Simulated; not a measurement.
## Run report: Mg₃ZnO₄, geometry relaxation (part 1 of 2)

Mg₃ZnO₄ (8 atoms in the cell), computed with DFT, r2SCAN, plane waves, PAW, no spin polarisation.

The structure derives from a Materials Project entry. The geometry comes from this level: PBE. Figures and captions count atoms from 1; the log counts them from 0 in places.

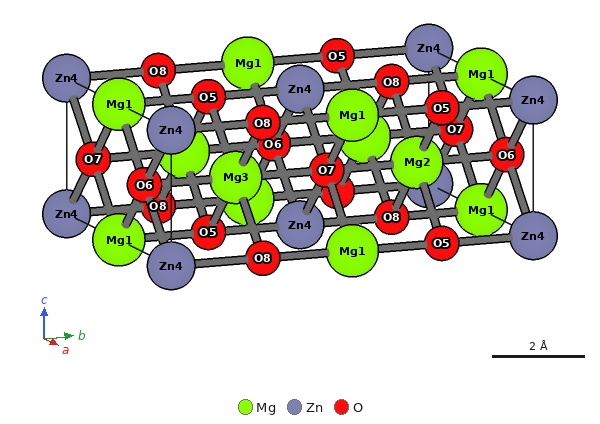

Fig. 1: The structure as given in the input (ball-and-stick view of the cell 2 times as large as that of the calculation, set on its symmetry axes, seen slightly off an axis; atoms are numbered from 1 in the order of the input). An atom can appear more than once, as a periodic image. Near neighbours in the periodic cell (some may lie outside the picture): Mg has 6 O at 2.11 to 2.14 Å; Zn has 6 O at 2.16 Å; O has 5 Mg at 2.11 to 2.14 Å and 1 Zn at 2.16 Å; O has 4 Mg at 2.11 to 2.14 Å and 2 Zn at 2.16 Å.

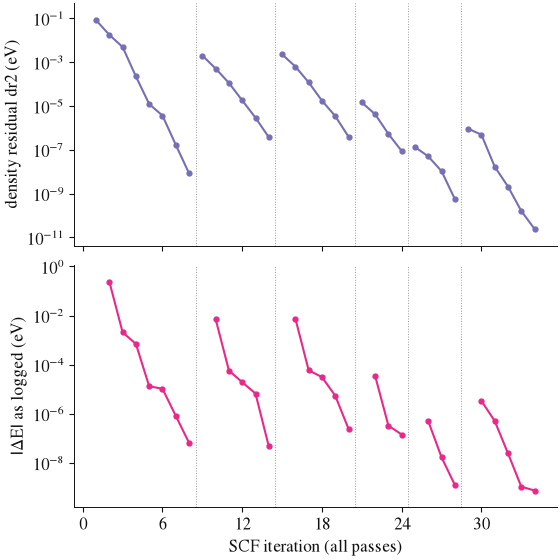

Fig. 2: Convergence of the self-consistent field: density residual dr2 and size of the energy change against the SCF iteration. The dotted lines part the SCF passes of the relaxation: geometry steps, rejected trials and re-solves on a re-selected basis. The 6 passes take 4 to 8 iterations each, 34 in all.

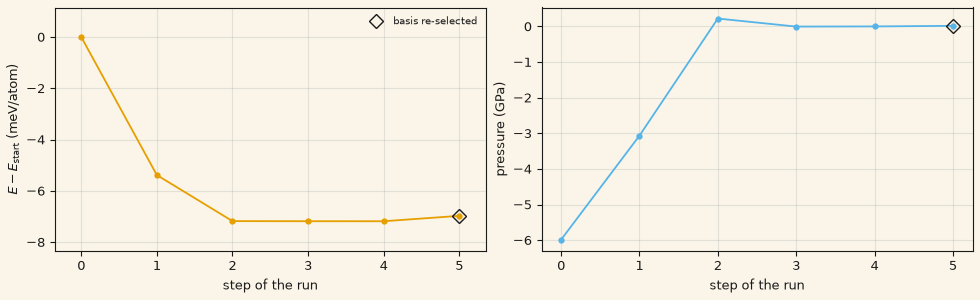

Fig. 3: Progress of the relaxation, step by step (the first geometry is step 0 here and step 1 in the log).

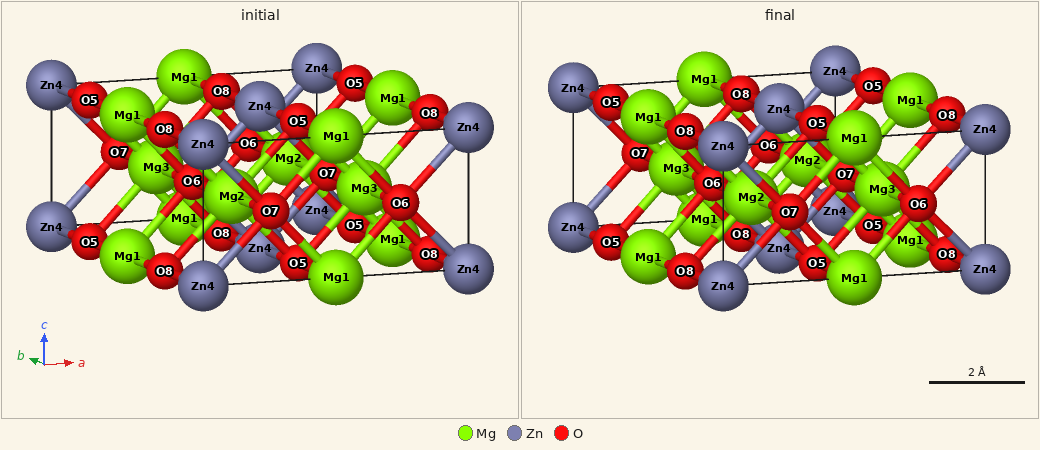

Fig. 4: Before (left) and after (right) the relaxation, at one scale (ball-and-stick view of the cell 2 times as large as that of the calculation, set on its symmetry axes, seen slightly off an axis). The energy falls by 7.2 meV per atom in 4 geometry steps. The largest force component goes from 0.11 to 0.00042 eV/Å. The pressure goes from −5.99 to 0.02 GPa. The largest moves relative to the cell, 0.004 Å, are those of O6 and O7. Mg and Zn stay in place. Cell: a 6.039 → 5.965 Å (−1.2 %), b 8.545 → 8.440 Å (−1.2 %), c 3.025 → 2.987 Å (−1.3 %). Volume −3.7 %. Among the contacts that change: Zn4–O5 2.162 → 2.132 Å, Mg2–O5 2.137 → 2.111 Å, Mg1–O5 2.111 → 2.088 Å. The space group stays Cmmm (No. 65). A last SCF at the same geometry on a re-selected plane-wave basis shifts the energy by +0.2 meV per atom. (Atoms are counted from 1 in the order of the input.)

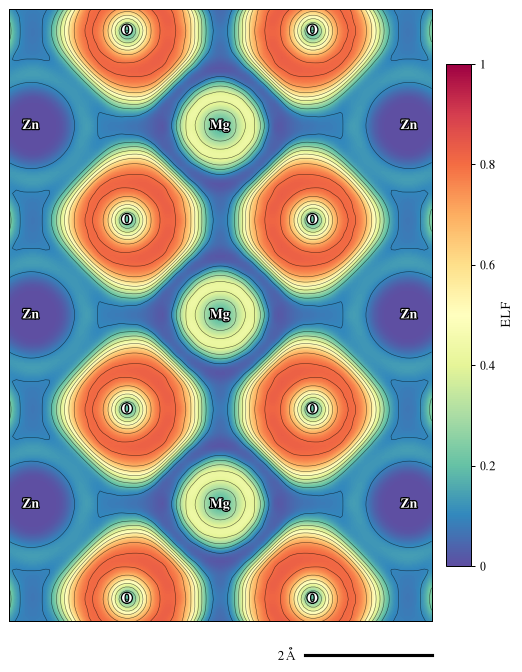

Fig. 5: ELF on the (010) plane of the conventional cell. The section cuts through Mg, Zn and O sites. Mg–O (2.09 Å): the ELF is about 0.30 at the midpoint, which marks a largely ionic contact. Zn–O (2.13 Å): the ELF is about 0.15 at the midpoint. Core electrons are frozen (PAW), so the fields are smoothed inside the atomic spheres.

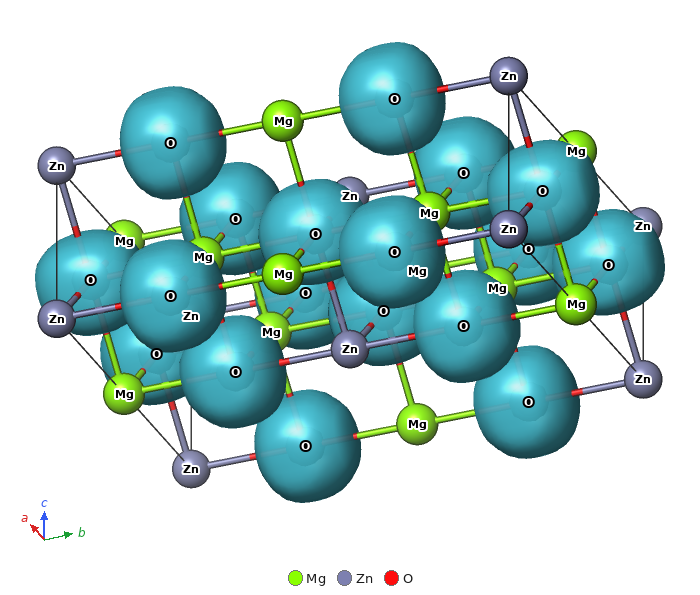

Fig. 6: Isosurface of the electron localisation function at 0.65 (cyan), seen at an oblique angle. Only the valence region is drawn (cores and ρ < 0.01 e/Å³ removed). Sticks mark near contacts. The outline is the cell set on symmetry axes. Values along the shortest contacts: Zn–O (2.13 Å): the ELF is about 0.15 at the midpoint.

The input and output of the run follow.

## The input
```yaml
crystal:
  lattice:
    - [3.0197396089, -4.2724936186, 0.0]
    - [3.0197396089, 4.2724936186, 0.0]
    - [0.0, 0.0, 3.0252126956]
  atoms:
    - { symbol: Mg, position: [0.5, 0.5, 0.0] }
    - { symbol: Mg, position: [0.0, 0.5, 0.5] }
    - { symbol: Mg, position: [0.5, 0.0, 0.5] }
    - { symbol: Zn, position: [0.0, 0.0, 0.0] }
    - { symbol: O, position: [0.2529805296, 0.7470194704, 0.0] }
    - { symbol: O, position: [0.7445561908, 0.7445561908, 0.5] }
    - { symbol: O, position: [0.2554438092, 0.2554438092, 0.5] }
    - { symbol: O, position: [0.7470194704, 0.2529805296, 0.0] }
kpoints:
  mp_grid: { grid: [6, 6, 8] }
hamiltonian:
  xc: r2scan
scf:
  occupations: { method: fermi_dirac, width: 0.02 }
relax:
  f_tol: 0.005
  cell: {}
output:
  write_density: true
  write_potential: true
  elf: true
  volumetric_format: npy
```

Launch command:
```bash
dft run input.yaml --threads 4 --pin off --max-ram 5529MiB --backend cpu --events-out ev --progress --plain --runs-dir out
```

## Output
```
Engine: dft, aarch64-unknown-linux-gnu
Pseudopotentials: kind: paw
Pseudopotential: Mg, paw, valence charge 10, recommended cutoff 500 eV (meta_gga), Mg.paw
Pseudopotential: Zn, paw, valence charge 12, recommended cutoff 500 eV (meta_gga), Zn.paw
Pseudopotential: O, paw, valence charge 6, recommended cutoff 500 eV (meta_gga), O.paw
Functional definition: r2SCAN
  parameter k0 = 0.174
  parameter k1 = 0.065
  parameter a1 = 4.9479
  exchange = r2scan_x(k0 = k0, k1 = k1, a1 = a1)
  correlation = r2scan_c
Crystal: 8 atoms, lattice volume = 78.061 Å³
Basis set: ecut = 500 eV, 1959 PW (Γ), exchange–correlation on 160×160×96 points (64 copies of the dense FFT grid, shifted against one another)
Bands: 41, of which v1, the nominal top of the filled ones, is band 33 counted from 1 (32 counted from 0)
Symmetry: 8 space group operations
Space group: Cmmm (ITA 65), of the structure as read, at distance tolerance 4.3e-5 Å
k-points: 65 of 288
Non-local potential: Mg, projectors of the file, l = 0: 3, l = 1: 2, l = 2: 1
Non-local potential: Zn, projectors of the file, l = 0: 2, l = 1: 2, l = 2: 3, l = 3: 1
Non-local potential: O, projectors of the file, l = 0: 2, l = 1: 2, l = 2: 1
PAW form: soft (Blöchl's): semilocal exchange-correlation on the pseudo side does not see the compensation charge
PAW frozen core: Mg, regenerated for the run's functional (the file was generated under x = pbe(κ = 0.804, μ = 0.2195149727645171), c = pbe(β = 0.06672455060314922))
PAW frozen core: Zn, regenerated for the run's functional (the file was generated under x = pbe(κ = 0.804, μ = 0.2195149727645171), c = pbe(β = 0.06672455060314922))
PAW frozen core: O, regenerated for the run's functional (the file was generated under x = pbe(κ = 0.804, μ = 0.2195149727645171), c = pbe(β = 0.06672455060314922))
PAW one-centre angular grid: Mg, 302 points (default); XC on 224 Gauss nodes
PAW one-centre angular grid: Zn, 590 points (default); XC on 261 of its mesh's 2673 points in the sphere
PAW one-centre angular grid: O, 302 points (default); XC on 160 Gauss nodes
Initial density: superposition of atomic densities (neutral atoms: chi_scale 0, normalization atom), corrected by the library's trained network
Initial wavefunctions: pseudopotential atomic-orbital guess
Functional: x = r2scan, c = r2scan; τ floored in thin density (d = 2e-4 eV/Å³)
SCF iter   1: F=—  HF=-11389.449345 eV  |F-HF|=—  |Δ(HF+E_count)|=         —  Δρ=1.42e-2  dr2=8.24e-2  dr2_τ=2.39e-1  ethr=1.77e-3  ⟨swp⟩=6.4  Hψ=11421  notcnv=0  defer=4
preconditioner: auto → Resta (q_TF=auto, 2.653 Å⁻¹)  ε∞=3.9  [insulator: Δε(μ)=3.928 eV  Ē_g=16.112 eV  σ=0.020 eV  W_gap=1.00  n_scr=30 (ndim 8)  ℏωp=27.2 eV  f_vac=0.000  D(μ)=0.00/eV (n_scr^D=0)  ε∞_Penn≈3.9]
SCF iter   2: F=—  HF=-11389.689202 eV  |F-HF|=—  |Δ(HF+E_count)|=   2.40e-1  Δρ=5.56e-3  dr2=1.75e-2  dr2_τ=8.97e-4  ethr=1.25e-4  ⟨swp⟩=2.8  Hψ=5459  notcnv=0  defer=207
SCF iter   3: F=—  HF=-11389.687129 eV  |F-HF|=—  |Δ(HF+E_count)|=   2.07e-3  Δρ=3.75e-3  dr2=4.91e-3  dr2_τ=4.20e-4  ethr=2.65e-5  ⟨swp⟩=2.0  Hψ=3877  notcnv=0  defer=207
SCF iter   4: F=—  HF=-11389.686432 eV  |F-HF|=—  |Δ(HF+E_count)|=   6.97e-4  Δρ=6.95e-4  dr2=2.22e-4  dr2_τ=3.76e-5  ethr=7.44e-6  ⟨swp⟩=2.0  Hψ=4006  notcnv=0  defer=207
SCF iter   5: F=—  HF=-11389.686445 eV  |F-HF|=—  |Δ(HF+E_count)|=   1.31e-5  Δρ=1.69e-4  dr2=1.22e-5  dr2_τ=1.49e-6  ethr=3.36e-7  ⟨swp⟩=2.2  Hψ=3362  notcnv=0  defer=207
SCF iter   6: F=—  HF=-11389.686455 eV  |F-HF|=—  |Δ(HF+E_count)|=   1.04e-5  Δρ=8.04e-5  dr2=3.63e-6  dr2_τ=5.81e-7  ethr=1.85e-8  ⟨swp⟩=2.0  Hψ=3902  notcnv=0  defer=207
SCF iter   7: F=—  HF=-11389.686454 eV  |F-HF|=—  |Δ(HF+E_count)|=   8.15e-7  Δρ=1.81e-5  dr2=1.69e-7  dr2_τ=3.39e-8  ethr=5.50e-9  ⟨swp⟩=2.0  Hψ=3813  notcnv=0  defer=207
SCF iter   8: F=-11389.686454 eV  HF=-11389.686454 eV  |F-HF|=4.84e-9  |Δ(HF+E_count)|=   6.52e-8  Δρ=4.27e-6  dr2=8.40e-9  dr2_τ=1.17e-9  ethr=1.52e-10  ⟨swp⟩=7.8  Hψ=15833  notcnv=0
SCF 1 converged in 8 iterations: F = -11389.686454 eV  dr2 = 8.40e-9
  greatest PAW one-centre occupation: 1.000 electrons in one spin orbital (limit 2), on the Mg atom at site 0 (counted from 0), in its partial waves of l = 0
relax step   1: F+E_penalty+E_count = -11389.68645432 eV  Δ(F+E_penalty+E_count) = +0.000e0 eV  max|allowed force component| = 1.055e-1 eV/Å  Δτ_max = 0.0000 Å  P = -5.986 GPa  Ω = 78.061 Å³  (8 SCF iters, dr2 threshold 1.00e-7 eV, accepted)
Crystal: 8 atoms, lattice volume = 76.601 Å³
Basis set: ecut = 500 eV, 1951 PW (Γ), exchange–correlation on 160×160×96 points (64 copies of the dense FFT grid, shifted against one another)
Initial density: handed on by an earlier stage of this run
Initial wavefunctions: those handed on with the density
iter 1 solved again at ethr=2.88e-6 eV; its pass at ethr=3.10e-3 eV (dr2=1.90e-3 eV) is discarded
SCF iter   1: F=—  HF=-11389.722365 eV  |F-HF|=—  |Δ(HF+E_count)|=         —  Δρ=1.86e-3  dr2=1.99e-3  dr2_τ=1.17e-2  ethr=2.88e-6  ⟨swp⟩=2.6  Hψ=12090  notcnv=0
preconditioner: auto → Resta (q_TF=auto, 2.661 Å⁻¹)  ε∞=3.9  [insulator: Δε(μ)=4.080 eV  Ē_g=16.182 eV  σ=0.020 eV  W_gap=1.00  n_scr=30 (ndim 8)  ℏωp=27.5 eV  f_vac=0.000  D(μ)=0.00/eV (n_scr^D=0)  ε∞_Penn≈3.9]
SCF iter   2: F=—  HF=-11389.729487 eV  |F-HF|=—  |Δ(HF+E_count)|=   7.12e-3  Δρ=8.07e-4  dr2=5.09e-4  dr2_τ=2.80e-5  ethr=2.88e-6  ⟨swp⟩=2.0  Hψ=4550  notcnv=0
SCF iter   3: F=—  HF=-11389.729544 eV  |F-HF|=—  |Δ(HF+E_count)|=   5.71e-5  Δρ=4.80e-4  dr2=1.12e-4  dr2_τ=1.22e-5  ethr=7.72e-7  ⟨swp⟩=2.0  Hψ=4278  notcnv=0
SCF iter   4: F=—  HF=-11389.729525 eV  |F-HF|=—  |Δ(HF+E_count)|=   1.92e-5  Δρ=1.81e-4  dr2=1.79e-5  dr2_τ=1.27e-6  ethr=1.70e-7  ⟨swp⟩=2.0  Hψ=3784  notcnv=0
SCF iter   5: F=—  HF=-11389.729531 eV  |F-HF|=—  |Δ(HF+E_count)|=   6.63e-6  Δρ=6.08e-5  dr2=2.90e-6  dr2_τ=1.61e-7  ethr=2.71e-8  ⟨swp⟩=2.0  Hψ=3748  notcnv=0
SCF iter   6: F=-11389.729531 eV  HF=-11389.729532 eV  |F-HF|=2.86e-7  |Δ(HF+E_count)|=   4.65e-8  Δρ=2.53e-5  dr2=3.73e-7  dr2_τ=5.10e-8  ethr=1.21e-9  ⟨swp⟩=8.4  Hψ=20328  notcnv=0
SCF 2 converged in 6 iterations: F = -11389.729531 eV  dr2 = 3.73e-7
  Residual-converged pass: ⟨swp⟩=1.1  Hψ=2929  notcnv=0  max |occ|·‖R‖ = 7.0e-9 eV (tolerance 1.0e-8 eV)  dr2=3.73e-7  dr2_τ=5.10e-8  dr2_onsite=5.65e-8  max |Δocc| = 0.0e0
relax step   2: F+E_penalty+E_count = -11389.72953125 eV  Δ(F+E_penalty+E_count) = -4.308e-2 eV  max|allowed force component| = 5.088e-3 eV/Å  Δτ_max = 0.0047 Å  P = -3.066 GPa  Ω = 76.601 Å³  energy of the carried Pulay correction = +7.792e-4 eV  (6 SCF iters, dr2 threshold 8.00e-7 eV, accepted)
Crystal: 8 atoms, lattice volume = 75.100 Å³
iter 1 solved again at ethr=3.28e-6 eV; its pass at ethr=3.10e-3 eV (dr2=2.16e-3 eV) is discarded
SCF iter   1: F=—  HF=-11389.736327 eV  |F-HF|=—  |Δ(HF+E_count)|=         —  Δρ=1.90e-3  dr2=2.25e-3  dr2_τ=1.02e-2  ethr=3.28e-6  ⟨swp⟩=2.1  Hψ=12941  notcnv=0
preconditioner: auto → Resta (q_TF=auto, 2.670 Å⁻¹)  ε∞=3.9  [insulator: Δε(μ)=4.228 eV  Ē_g=16.370 eV  σ=0.020 eV  W_gap=1.00  n_scr=30 (ndim 8)  ℏωp=27.8 eV  f_vac=0.000  D(μ)=0.00/eV (n_scr^D=0)  ε∞_Penn≈3.9]
SCF iter   2: F=—  HF=-11389.743864 eV  |F-HF|=—  |Δ(HF+E_count)|=   7.54e-3  Δρ=8.51e-4  dr2=6.27e-4  dr2_τ=3.03e-5  ethr=3.28e-6  ⟨swp⟩=2.0  Hψ=4550  notcnv=0
SCF iter   3: F=—  HF=-11389.743922 eV  |F-HF|=—  |Δ(HF+E_count)|=   5.85e-5  Δρ=4.99e-4  dr2=1.19e-4  dr2_τ=1.23e-5  ethr=9.50e-7  ⟨swp⟩=2.0  Hψ=4371  notcnv=0
SCF iter   4: F=—  HF=-11389.743891 eV  |F-HF|=—  |Δ(HF+E_count)|=   3.11e-5  Δρ=1.78e-4  dr2=1.74e-5  dr2_τ=1.34e-6  ethr=1.80e-7  ⟨swp⟩=2.0  Hψ=3798  notcnv=0
SCF iter   5: F=—  HF=-11389.743897 eV  |F-HF|=—  |Δ(HF+E_count)|=   5.40e-6  Δρ=6.73e-5  dr2=3.45e-6  dr2_τ=1.92e-7  ethr=2.63e-8  ⟨swp⟩=2.0  Hψ=3808  notcnv=0
SCF iter   6: F=-11389.743896 eV  HF=-11389.743897 eV  |F-HF|=2.72e-7  |Δ(HF+E_count)|=   2.41e-7  Δρ=2.62e-5  dr2=3.93e-7  dr2_τ=5.68e-8  ethr=1.21e-9  ⟨swp⟩=8.6  Hψ=20559  notcnv=0
SCF 3 converged in 6 iterations: F = -11389.743896 eV  dr2 = 3.93e-7
  Residual-converged pass: ⟨swp⟩=1.1  Hψ=2930  notcnv=0  max |occ|·‖R‖ = 7.1e-9 eV (tolerance 1.0e-8 eV)  dr2=3.93e-7  dr2_τ=5.68e-8  dr2_onsite=6.16e-8  max |Δocc| = 0.0e0
relax step   3: F+E_penalty+E_count = -11389.74389650 eV  Δ(F+E_penalty+E_count) = -1.437e-2 eV  max|allowed force component| = 1.030e-2 eV/Å  Δτ_max = 0.0011 Å  P = +0.221 GPa  Ω = 75.100 Å³  energy of the carried Pulay correction = +1.595e-3 eV  (6 SCF iters, dr2 threshold 8.00e-7 eV, accepted)
Crystal: 8 atoms, lattice volume = 75.199 Å³
iter 1 solved again at ethr=2.33e-8 eV; its pass at ethr=3.10e-3 eV (dr2=1.54e-5 eV) is discarded
```

Time and hardware: the r2SCAN relaxation behind this (8 atoms in its input) needed 37 s of wall time on 4 threads of Arm Neoverse V1, with a peak memory of 0.73 GiB. The host was shared, so the time is rough. The program was a development build.
